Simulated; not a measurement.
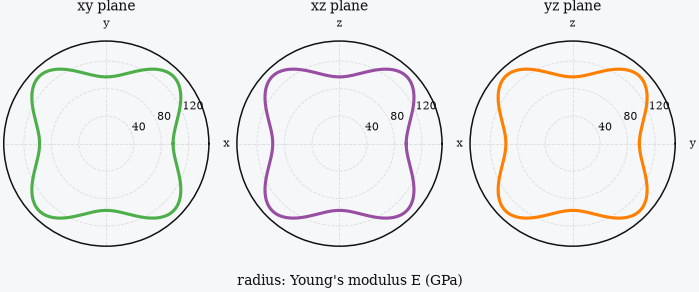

The figure shows the Young's modulus as a function of direction in the xy, xz and yz planes.

Calculation: all-electron LAPW DFT, no spin polarisation; elastic constants in Voigt order on the axes of the given cell. Level: PBE.

**For which of these solids was it computed?**
A. BAs, F-43m (No. 216), 13.6 Å³/atom
B. GaP, F-43m (No. 216), 20.2 Å³/atom
C. CsI, Pm-3m (No. 221), 47.6 Å³/atom

B, GaP: E along x, y, z: 97.1, 97.1, 97.1 GPa. The others give: BAs, E along x, y, z: 250, 250, 250 GPa; CsI, E along x, y, z: 22.2, 22.2, 22.2 GPa.

Time and hardware: 3 timed runs behind this (PBE elastic-constant) took 48 s to 3 min of wall time each, on one thread of various AMD EPYC, Arm Neoverse and Intel Xeon processors. Shared hosts; development build.
